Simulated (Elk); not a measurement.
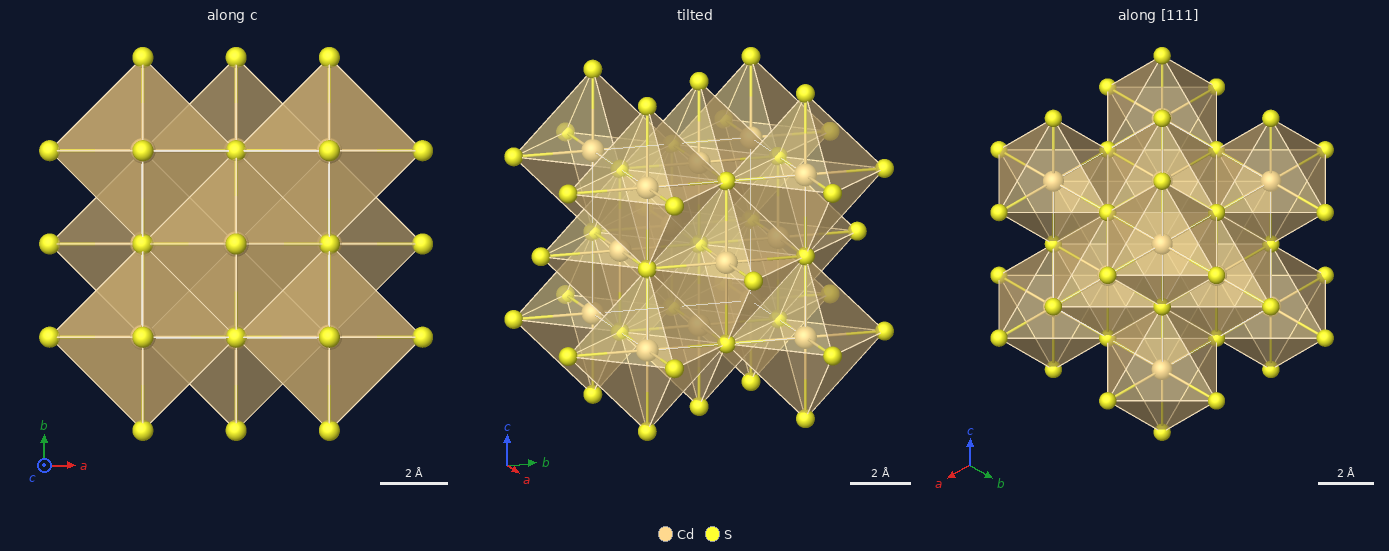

This polyhedral model is shown along the c axis, slightly off an axis and along [111]. The edges of the conventional unit cell are marked. A few atoms beyond the faces are included. Cell: a = 5.614 Å, b = 5.614 Å, c = 5.614 Å, α = 90.00°, β = 90.00°, γ = 90.00°.

- The stoichiometry is CdS.
- The atoms follow space group Fm-3m (No. 225); the Bravais lattice is face-centred cubic.
- The structure is of the kind named rock salt (NaCl type).
- Atoms per cell: 8 (4 Cd, 4 S).
- The polyhedra are CdS6 octahedra; they share corners and edges.
- Cd is linked to six S in an octahedral arrangement at about 2.8 Å. Each S has six Cd in an octahedral arrangement at about 2.8 Å.
- The bonds build a three-dimensional framework.

It goes back to a structure listed in the Materials Project. The cell was then strained or its atoms displaced on purpose. It was run through Elk as a DFT input.

Timing: the Elk run behind this (2 atoms in its input) took 32 s on one thread of Arm Neoverse N1. Command: `OMP_NUM_THREADS=1 elk`. The host was shared, so the time is rough.
